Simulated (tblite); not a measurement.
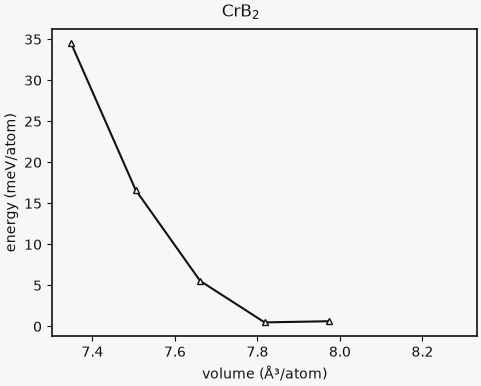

Plotted: energy against volume for CrB₂, space group P6/mmm (No. 191).

Cell as given: a = 2.970 Å, b = 2.970 Å, c = 3.070 Å, α = 90.00°, β = 90.00°, γ = 120.00°; 3 atoms.

Calculation (tblite 0.8.0): tight-binding or semiempirical theory, collinear spins; energies at scaled volumes of the given cell, shape and fractions fixed, counted from the fit's minimum, third-order Birch-Murnaghan fit. Level: GFN1-xTB, collinear spin.

k mesh 1×1×1; occupations Fermi–Dirac; smearing width 0.05 eV; potentials the method's own minimal valence basis; fixed cell moment 3 μB; program settings supercell 3,3,2.

The points at volume 8.1301 Å³/atom and 8.2864 Å³/atom are left out of the plot. What values does the calculation give there?

```
volume (Å³/atom)  energy (meV/atom)
          8.1301               5.12
          8.2864              13.17
```

Note: gamma point supercell; settings unsound, not the property of this crystal; the atomic fractions, and in a volume scan the shape, are frozen while scaling, which makes layered, chain and framework solids too stiff.

Time and hardware: 8 timed runs behind this took 4.7 to 36 s of wall time each (median 5.2 s), on one thread of Arm Neoverse V1. The hosts were shared, so the times are rough.
